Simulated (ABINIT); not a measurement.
# Ag (P-1) in ABINIT: convergence with k mesh

Aim: find how far k mesh must go before the results for Ag settle, at PBE. This setting moves, with any that are tied to it; all else stays.

All numbers are computed with ABINIT 10.8.3 (patched build); they aren't measurements. Logs are shortened: lines on timing, memory, paths and dates and some standing lists are left out, and cuts for length are marked. The log counts tension as positive stress, the text compression.

### Step 1. The cell of the first run

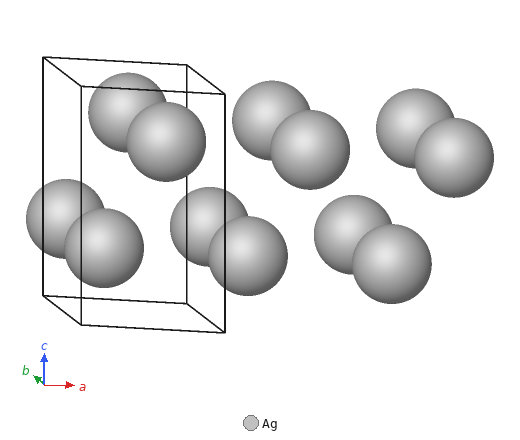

The structure, seen slightly off an axis (silver light grey).

This isn't the form of Ag at room conditions, which is fcc.

The cell isn't the ideal one: atoms moved at random, drawn with an rms of 0.05 Å.

### Step 2. With k mesh 2 × 2 × 1

File run.abi:

```
pp_dirpath "./"
pseudos "Ag.GGA_PBE-JTH.xml"

acell 3*1.0
rprim
     5.5368975452     0.0000000000     0.0000000000
    -2.7684487726     4.7950939323     0.0000000000
     0.0000000000     0.0000000000     9.0517881370
ntypat 1
znucl 47
natom 2
typat 1 1
xred
     0.6848270000     0.3500780000     0.7468890000
     0.3379130000     0.6726650000     0.2505680000
chkprim 0
chksymtnons 0
tolsym 1.0e-6

ecut 17.0
pawecutdg 34.0
pawxcdev 0

kptopt 1
ngkpt 2 2 1
nshiftk 1
shiftk 0.0 0.0 0.0

ixc 11

nband 15
occopt 3
tsmear 0.00183747

nstep 100
tolvrs 1.0e-9

iomode 3
prtwf 0
prtden 0
prteig 0
prtebands 0
enunit 1
```

Potentials or basis: JTH PAW PBE v2.0.

Run with:

```sh
abinit run.abi > log 2>&1
```

run.abo:

```text
.Version 10.8.3 of ABINIT
 Symmetries : space group P-1 (#  2); Bravais aP (primitive triclinic)
================================================================================
 Values of the parameters that define the memory need of the present run
     intxc =       0    ionmov =       0      iscf =      17    lmnmax =      18
     lnmax =       6     mgfft =      36  mpssoang =       3    mqgrid =    3001
     natom =       2  nloc_mem =       2    nspden =       1   nspinor =       1
    nsppol =       1      nsym =       2    n1xccc =       1    ntypat =       1
    occopt =       3   xclevel =       2
       mpw =         407          nfft =       20736          nkpt =           4
 PAW method is used; the additional fine FFT grid is defined by:
   mgfftf=        48    nfftf =     43200
================================================================================
================================================================================

--------------------------------------------------------------------------------
------------- Echo of variables that govern the present computation ------------
--------------------------------------------------------------------------------
 -outvars: echo values of preprocessed input variables --------
            acell      1.0000000000E+00  1.0000000000E+00  1.0000000000E+00 Bohr
              amu      1.07868200E+02
          chkprim           0
      chksymtnons           0
             ecut      1.70000000E+01 Hartree
           enunit           1
              ixc          11
         kptrlatt        2    0    0      0    2    0      0    0    1
          kptrlen      9.05178814E+00
            natom           2
            nband          15
            ngfft          24      24      36
          ngfftdg          30      30      48
             nkpt           4
            nstep         100
             nsym           2
           ntypat           1
           occopt           3
        pawecutdg      3.40000000E+01 Hartree
         pawxcdev           0
           prtden           0
        prtebands           0
           prteig           0
            prtwf           0
            rprim      5.5368975452E+00  0.0000000000E+00  0.0000000000E+00
                      -2.7684487726E+00  4.7950939323E+00  0.0000000000E+00
                       0.0000000000E+00  0.0000000000E+00  9.0517881370E+00
          spgroup           2
           tolsym      1.00000000E-06
           tolvrs      1.00000000E-09
           tsmear      1.83747000E-03 Hartree
            typat      1  1
           useylm           1
           xangst      1.4936788390E+00  8.8830697243E-01  3.5775983076E+00
                       4.6308649969E-03  1.7068567851E+00  1.2002207192E+00
            xcart      2.8226439258E+00  1.6786568936E+00  6.7606809899E+00
                       8.7510665702E-03  3.2254918600E+00  2.2680884499E+00
             xred      6.8482700000E-01  3.5007800000E-01  7.4688900000E-01
                       3.3791300000E-01  6.7266500000E-01  2.5056800000E-01
            znucl       47.00000

================================================================================
[... 108 lines left out ...]

 ----iterations are completed or convergence reached----

 Mean square residual over all n,k,spin=   74.661E-09; max=  44.796E-07
 reduced coordinates (array xred) for    2 atoms
       0.684827000000      0.350078000000      0.746889000000
       0.337913000000      0.672665000000      0.250568000000
 rms dE/dt=  1.5775E-02; max dE/dt=  2.2657E-02; dE/dt below (all hartree)
    1      -0.014236282799     -0.005525478948     -0.022656942264
    2       0.014236282799      0.005525478948      0.022656942264

 cartesian coordinates (angstrom) at end:
    1      1.49367883899921     0.88830697243249     3.57759830758974
    2      0.00463086499690     1.70685678509161     1.20022071919140

 cartesian forces (hartree/bohr) at end:
    1      0.00257116601544     0.00263678262108     0.00250303497177
    2     -0.00257116601544    -0.00263678262108    -0.00250303497177
 frms,max,avg= 2.5709078E-03 2.6367826E-03   0.000E+00  0.000E+00  0.000E+00 h/b

 cartesian forces (eV/Angstrom) at end:
    1      0.13221467242870     0.13558881395361     0.12871123330108
    2     -0.13221467242870    -0.13558881395361    -0.12871123330108
 frms,max,avg= 1.3220140E-01 1.3558881E-01   0.000E+00  0.000E+00  0.000E+00 e/A
 length scales=  1.000000000000  1.000000000000  1.000000000000 bohr
              =  0.529177210544  0.529177210544  0.529177210544 angstroms
 Fermi (or HOMO) energy (eV) =   3.55452   Average Vxc (eV)= -12.08390
 Eigenvalues (   eV  ) for nkpt=   4  k points:
 kpt#   1, nband= 15, wtk=  0.25000, kpt=  0.0000  0.0000  0.0000 (reduced coord)
  -4.02769   -2.78345   -1.30035   -1.21764   -1.20598   -1.00797   -0.98590   -0.67738
  -0.56728    0.28374    0.33145    3.17783    6.75889   19.39838   21.32528
 prteigrs : prtvol=0 or 1, do not print more k-points.

--- !EnergyTerms
iteration_state     : {dtset: 1, }
comment             : Components of total free energy in Hartree
kinetic             :  2.02080207755337E+01
hartree             :  1.25579117845753E+01
xc                  : -2.44386929257037E+01
Ewald energy        : -7.08154694785912E+01
psp_core            :  7.40378148209910E+00
local_psp           : -3.20648661705461E+01
PAW spherical_terms :  1.08007426128679E+01
internal            : -7.63485719197651E+01
'-kT*entropy'       : -1.66062442676682E-03
total_energy        : -7.63502325441919E+01
total_energy_eV     : -2.07759566773047E+03
...

--- !EnergyTermsDC
iteration_state     : {dtset: 1, }
comment             : '"Double-counting" decomposition of free energy'
band_energy         : -5.69534227056117E-01
Ewald energy        : -7.08154694785912E+01
psp_core            :  7.40378148209910E+00
xc_dc               : -2.93329180705369E+01
PAW spherical_terms :  1.69655680901922E+01
internal            : -7.63485722038930E+01
'-kT*entropy'       : -1.66062442676682E-03
total_energy_dc     : -7.63502328283198E+01
total_energy_dc_eV  : -2.07759567546199E+03
...

--- !EnergyTermsWithPAWCore
iteration_state     : {dtset: 1, }
comment             : 'Components of total free energy, including PAW core contributions'
Total energy        : -1.06321769386647E+04
Total energy DC     : -1.06321769389488E+04
Total energy (eV)   : -2.89316273313617E+05
Total energy DC (eV): -2.89316273321349E+05
...

 Cartesian components of stress tensor (hartree/bohr^3)
  sigma(1 1)= -2.89819810E-04  sigma(3 2)=  4.24076545E-07
  sigma(2 2)= -4.22749299E-04  sigma(3 1)=  3.86822514E-07
  sigma(3 3)=  3.08133983E-05  sigma(2 1)=  6.51113005E-05

-Cartesian components of stress tensor (GPa)         [Pressure=  6.6860E+00 GPa]
- sigma(1 1)= -8.52679319E+00  sigma(3 2)=  1.24767627E-02
- sigma(2 2)= -1.24377138E+01  sigma(3 1)=  1.13807113E-02
- sigma(3 3)=  9.06561476E-01  sigma(2 1)=  1.91564060E+00

== END DATASET(S) ==============================================================
================================================================================

 -outvars: echo values of variables after computation  --------
            acell      1.0000000000E+00  1.0000000000E+00  1.0000000000E+00 Bohr
           etotal     -7.6350232828E+01
            fcart      2.5711660154E-03  2.6367826211E-03  2.5030349718E-03
                      -2.5711660154E-03 -2.6367826211E-03 -2.5030349718E-03
            rprim      5.5368975452E+00  0.0000000000E+00  0.0000000000E+00
                      -2.7684487726E+00  4.7950939323E+00  0.0000000000E+00
                       0.0000000000E+00  0.0000000000E+00  9.0517881370E+00
           strten     -2.8981980983E-04 -4.2274929941E-04  3.0813398272E-05
                       4.2407654525E-07  3.8682251383E-07  6.5111300515E-05
           xangst      1.4936788390E+00  8.8830697243E-01  3.5775983076E+00
                       4.6308649969E-03  1.7068567851E+00  1.2002207192E+00
             xred      6.8482700000E-01  3.5007800000E-01  7.4688900000E-01
                       3.3791300000E-01  6.7266500000E-01  2.5056800000E-01
 Calculation completed.
```

Wall time 3.7 s (1 thread of Arm Neoverse V1, shared host); peak memory 0.09 GiB.

What came out:

| Item | Value |
| --- | --- |
| Free energy | -2077.5957 eV |
| Pressure | 6.7 GPa |
| Largest force | 0.229 eV/Å |
| Band gap on the k mesh | none (metal or under the smearing width) |
| Valence electrons inside the program's atomic spheres | Ag 9.74 (radii [1.331] Å) |

### Step 3. With k mesh 3 × 3 × 2

Changes to run.abi since step 2:

```diff
@@ -24,3 +24,3 @@
 kptopt 1
-ngkpt 2 2 1
+ngkpt 3 3 2
 nshiftk 1
```

Potentials or basis: JTH PAW PBE v2.0.

Run with:

```sh
abinit run.abi > log 2>&1
```

It took 5.7 s on 1 thread of Arm Neoverse V1, shared host; peak memory 0.1 GiB.

The run converged. Its results:

```yaml
Free_energy: -2080.2808 eV
Pressure: -0.4 GPa
Largest_force: 0.031 eV/Å
Band_gap_on_the_k_mesh: none (metal or under the smearing width)
Valence_electrons_inside_the_program's_atomic_spheres: Ag 9.78 (radii [1.331] Å)
```

### Step 4. With k mesh 4 × 4 × 3

Changes to run.abi since step 3:

```diff
@@ -24,3 +24,3 @@
 kptopt 1
-ngkpt 3 3 2
+ngkpt 4 4 3
 nshiftk 1
```

Run with:

```sh
abinit run.abi > log 2>&1
```

It took 10 s on 1 thread of Arm Neoverse V1, shared host; peak memory 0.1 GiB.

It converged, with:

- Free energy: -2079.8013 eV
- Pressure: 2.6 GPa
- Largest force: 0.098 eV/Å
- Band gap on the k mesh: none (metal or under the smearing width)
- Valence electrons inside the program's atomic spheres: Ag 9.78 (radii [1.331] Å)

### Step 5. With k mesh 6 × 6 × 4

Changes to run.abi since step 4:

```diff
@@ -24,3 +24,3 @@
 kptopt 1
-ngkpt 4 4 3
+ngkpt 6 6 4
 nshiftk 1
```

Run with:

```sh
abinit run.abi > log 2>&1
```

It took 24 s on 1 thread of Arm Neoverse V1, shared host; peak memory 0.12 GiB.

The run converged. Its results:

| Quantity | Value |
| --- | --- |
| Free energy | -2080.0271 eV |
| Pressure | 1.1 GPa |
| Largest force | 0.098 eV/Å |
| Band gap on the k mesh | none (metal or under the smearing width) |
| Valence electrons inside the program's atomic spheres | Ag 9.78 (radii [1.331] Å) |

### Step 6. With k mesh 8 × 8 × 4

Changes to run.abi since step 5:

```diff
@@ -24,3 +24,3 @@
 kptopt 1
-ngkpt 6 6 4
+ngkpt 8 8 4
 nshiftk 1
```

Potentials or basis: JTH PAW PBE v2.0.

Run with:

```sh
abinit run.abi > log 2>&1
```

It took 36 s on 1 thread of Arm Neoverse V1, shared host; peak memory 0.15 GiB.

It converged, with:

```
Free energy                                           : -2080.0423 eV
Pressure                                              : 0.8 GPa
Largest force                                         : 0.098 eV/Å
Band gap on the k mesh                                : none (metal or under the smearing width)
Valence electrons inside the program's atomic spheres : Ag 9.78 (radii [1.331] Å)
```

### Step 7. With k mesh 9 × 9 × 5

Changes to run.abi since step 6:

```diff
@@ -24,3 +24,3 @@
 kptopt 1
-ngkpt 8 8 4
+ngkpt 9 9 5
 nshiftk 1
```

Run with:

```sh
abinit run.abi > log 2>&1
```

It took 61 s on 1 thread of Arm Neoverse V1, shared host; peak memory 0.18 GiB.

Results (log left out):

- Free energy: -2080.1042 eV
- Pressure: 0.1 GPa
- Largest force: 0.096 eV/Å
- Band gap on the k mesh: none (metal or under the smearing width)
- Valence electrons inside the program's atomic spheres: Ag 9.77, 9.78 (radii [1.331] Å)

### Step 8. With k mesh 10 × 10 × 6

Changes to run.abi since step 7:

```diff
@@ -24,3 +24,3 @@
 kptopt 1
-ngkpt 9 9 5
+ngkpt 10 10 6
 nshiftk 1
```

Run with:

```sh
abinit run.abi > log 2>&1
```

Run time: 89 s. Hardware: 1 thread of Arm Neoverse V1, shared host; peak memory 0.22 GiB.

Results (log left out):

```
Free energy                                           : -2080.0571 eV
Pressure                                              : 0.7 GPa
Largest force                                         : 0.097 eV/Å
Band gap on the k mesh                                : none (metal or under the smearing width)
Valence electrons inside the program's atomic spheres : Ag 9.78 (radii [1.331] Å)
```

### Step 9. With k mesh 12 × 12 × 8

Changes to run.abi since step 8:

```diff
@@ -24,3 +24,3 @@
 kptopt 1
-ngkpt 10 10 6
+ngkpt 12 12 8
 nshiftk 1
```

Potentials or basis: JTH PAW PBE v2.0.

Run with:

```sh
abinit run.abi > log 2>&1
```

Wall time 2.8 min (1 thread of Arm Neoverse V1, shared host); peak memory 0.33 GiB.

The run converged. Its results:

* Free energy: -2080.0640 eV
* Pressure: 0.6 GPa
* Largest force: 0.095 eV/Å
* Band gap on the k mesh: none (metal or under the smearing width)
* Valence electrons inside the program's atomic spheres: Ag 9.78 (radii [1.331] Å)

### Step 10. With k mesh 15 × 15 × 9

Changes to run.abi since step 9:

```diff
@@ -24,3 +24,3 @@
 kptopt 1
-ngkpt 12 12 8
+ngkpt 15 15 9
 nshiftk 1
```

Run with:

```sh
abinit run.abi > log 2>&1
```

It took 4.9 min on 1 thread of Arm Neoverse V1, shared host; peak memory 0.51 GiB.

It converged, with:

- Free energy: -2080.0658 eV
- Pressure: 0.3 GPa
- Largest force: 0.096 eV/Å
- Band gap on the k mesh: none (metal or under the smearing width)
- Valence electrons inside the program's atomic spheres: Ag 9.77, 9.78 (radii [1.331] Å)

### Step 11. Result

```csv
k mesh,"energy less the tightest run, at zero smearing (meV/atom)",pressure (GPa),largest force (eV/Å),SCF cycles,CPU time (s),peak memory (GiB)
2 × 2 × 1,1245.20,6.69,0.229,9,3.7,0.09
3 × 3 × 2,-99.47,-0.37,0.031,9,5.7,0.1
4 × 4 × 3,136.06,2.62,0.098,9,10,0.1
6 × 6 × 4,19.49,1.10,0.098,9,24,0.12
8 × 8 × 4,12.77,0.82,0.098,8,36,0.15
9 × 9 × 5,-20.06,0.10,0.096,9,61,0.18
10 × 10 × 6,4.56,0.68,0.097,9,89,0.22
12 × 12 × 8,0.70,0.62,0.095,9,170,0.33
15 × 15 × 9,0.00,0.35,0.096,9,290,0.51
```

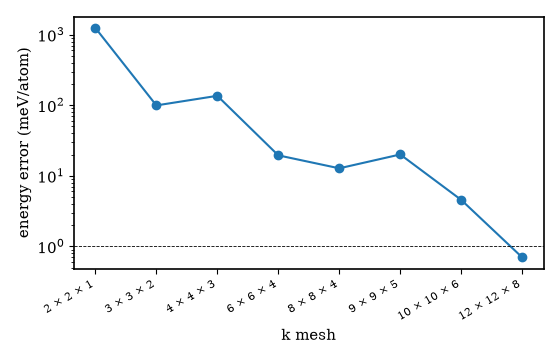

Size of the energy error against the tightest run, which is left out; errors under 0.01 meV/atom are drawn at 0.01, and the dashed line marks 1 meV/atom.

Against the tightest run, the energy stays within 1 meV/atom from 12 × 12 × 8 on; the largest force stays within 0.005 eV/Å from 4 × 4 × 3 on. Not settled before the last step: the pressure (to 0.1 GPa). Meshes of other sizes hit other points, so gaps and Fermi surfaces needn't settle smoothly. The tightest run that finished is the yardstick and may itself not be fully converged.
